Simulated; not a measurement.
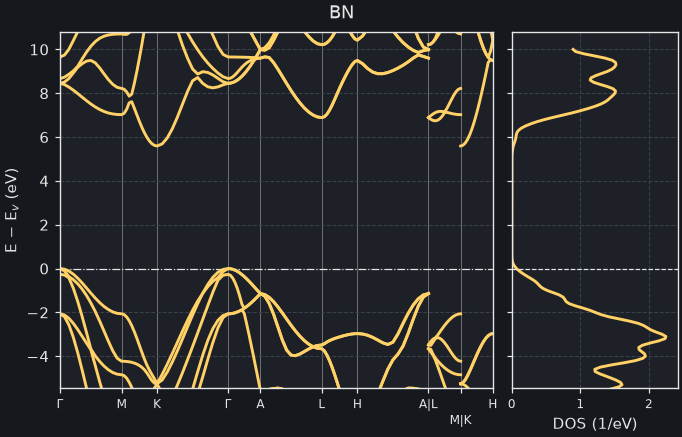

Band structure and density of states. Energies are counted from the top of the valence band. The DOS curve is built from the levels of the k mesh with Gaussians 0.55 eV wide, which also blur the band edges; ripples of that width can come from the mesh.

System: wurtzite BN, space group P6_3mc, 4 atoms in the cell.

```xyz
4
Lattice="2.5539 0.0000 0.0000 -1.2770 2.2118 0.0000 0.0000 0.0000 4.2269" Properties=species:S:1:pos:R:3 pbc="T T T"
N     0.0000    1.4745    0.5295
N     1.2770    0.7373    2.6430
B     0.0000    1.4745    2.1123
B     1.2770    0.7373    4.2257
```

Level of theory: BLYP, built-in PAW, no spin polarisation, no spin-orbit coupling, 12×12×6 k mesh, 420 eV cutoff, Fermi-Dirac smearing of 0.05 eV.

Q: Metal, semiconductor or insulator, and what is the gap?

A: An insulator. The gap along this path is 5.59 eV and indirect, from the valence-band top at Γ to the conduction-band bottom at K; the smallest direct gap is 8.40 eV, between Γ and M.

Q: What are the direct gaps at M, L and Γ?

A: The direct gaps are 9.09 eV at M, 10.38 eV at L and 8.45 eV at Γ.

The PAW data sets were made with another functional. LDA, GGA and most meta-GGA functionals understate gaps. The cell is at 7 GPa in this functional. The usual form of BN is layered hexagonal.

A run of the BLYP band structure behind this (4 atoms in its input) took 3.4 s on one thread of Intel Xeon at 2.3 GHz, with a peak memory of 0.34 GiB. Command: `dft run input.yaml --threads 1 --pin off --max-ram 3584MiB --backend cpu --events-out ev --progress --plain --runs-dir out`. The host was shared with other jobs. The program was a development build.
